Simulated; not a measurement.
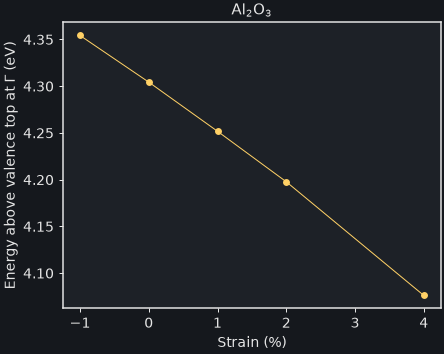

Lowest conduction level at Γ, counted from the valence-band top at Γ.

System: Al2O3, space group R3m, 5 atoms in the primitive cell; unstrained, a = 3.002 Å, c = 17.300 Å (hexagonal axes). The cell is strained along z by the value listed, with the other lengths fixed. The atoms are relaxed in each cell. Computed with an electronic-structure code: PBE, built-in PAW, no spin polarisation, no spin-orbit coupling, 9×9×9 k mesh, 420 eV cutoff, Fermi-Dirac smearing of 0.05 eV.

> How does this level move from −1 % to +4 %?

Γ falls by 0.27 eV.

The values:
```
strain  Γ (eV)  gap on the mesh (eV)
  −1 %    4.35                  4.35
   0 %    4.30                  4.30
  +1 %    4.25                  4.25
  +2 %    4.20                  4.20
  +4 %    4.08                  4.08
```

LDA, GGA and most meta-GGA functionals understate gaps. Most measured crystals of this composition in the Crystallography Open Database have another space group (No. 167). A mesh with an odd division misses points of the zone boundary, where a smaller gap can lie.

Run times: 5 timed runs behind this (PBE relaxation; inputs of 5 atoms) needed 9.9 to 21 s of wall time each (median 10 s), on 2 threads of Arm Neoverse V1. Launch command: `dft run input.yaml --threads 2 --pin off --max-ram 5632MiB --backend cpu --events-out ev --progress --plain --runs-dir out`. The hosts were shared, and the program was a development build.
